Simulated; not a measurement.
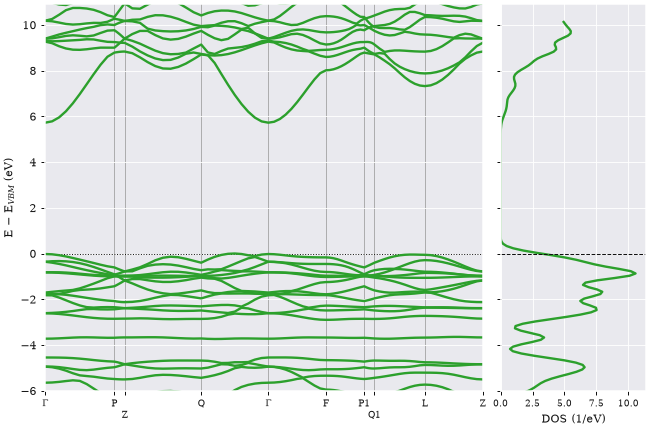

Band structure and density of states. Energies are counted from the top of the valence band. The path runs straight from each named point to the next. The DOS curve is built from the levels of the k mesh with Gaussians 0.55 eV wide, which also blur the band edges; ripples of that width can come from the mesh.

> What lattice type does the k path imply?

A rhombohedral lattice: the path Γ–P–Z–Q–Γ–F–P1–Q1–L–Z runs through the special points of its Brillouin zone.

Structure: SiO2, space group R32 (No. 155), 9 atoms in the primitive cell; a = 7.951 Å, c = 7.850 Å (hexagonal axes).

Computed with an electronic-structure code: PBEsol, built-in PAW, no spin polarisation, no spin-orbit coupling, 5×5×5 k mesh, 420 eV cutoff, Fermi-Dirac smearing of 0.05 eV.

> Read off the fundamental gap and say whether it is direct.

The material is gapped. The gap along this path is 5.72 eV, from the valence-band top between Q and Γ to the conduction-band bottom at Γ; the smallest direct gap, at Γ, is only slightly larger at 5.74 eV. At Γ the top valence band lies only 0.02 eV lower.

> Where is the tallest peak of the filled states in the window?

Within the window shown, the tallest peak of the filled states lies 0.9 eV under the valence-band top, at about 11 states per eV and cell.

The PAW data sets were made with another functional. LDA, GGA and most meta-GGA functionals understate gaps. The usual form of SiO2 is α-quartz. In reduced coordinates of the cell that was run, P is (0.442, −0.558, 0.442), Z is (0.5, −0.5, 0.5), Q is (0.383, 0.383, 0.383), F is (0.5, −0.5, 0), P1 is (0.558, −0.442, −0.442), Q1 is (0.617, −0.383, −0.383) and L is (0.5, 0, 0).

The PBEsol band structure behind this (9 atoms in its input) took 22 s of wall time on 4 threads of Arm Neoverse V1. Launch command: `dft run input.yaml --threads 4 --pin off --max-ram 11264MiB --backend cpu --events-out ev --progress --plain --runs-dir out`. The host was shared, so the time is rough. The program was a development build.
